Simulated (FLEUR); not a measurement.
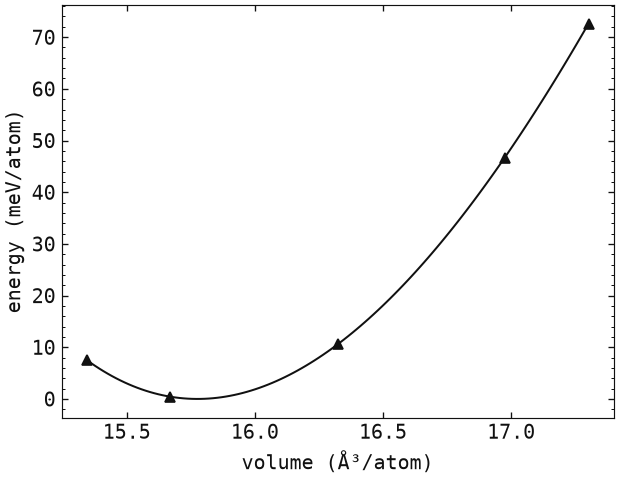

The figure shows the energy against volume for InRh, space group Pm-3m (No. 221).

Cell as given: a = 3.196 Å, b = 3.196 Å, c = 3.196 Å, α = 90.00°, β = 90.00°, γ = 90.00°; 2 atoms.

Calculation (FLEUR MaX-R8.1 (later development tree)): all-electron LAPW DFT, no spin polarisation; energies at scaled volumes of the given cell, shape and fractions fixed, counted from the fit's minimum, third-order Birch-Murnaghan fit. Level: LDA.

- k mesh: 8×8×8
- occupations: Fermi–Dirac
- smearing width: 0.05 eV
- potentials: all electron
- program settings: basis FLAPW, kmax 4.39 1/bohr

Give the values behind the plot as a table.

| volume (Å³/atom) | energy (meV/atom) |
| --- | --- |
| 15.34 | 7.58 |
| 15.67 | 0.39 |
| 16.32 | 10.60 |
| 16.98 | 46.65 |
| 17.30 | 72.62 |
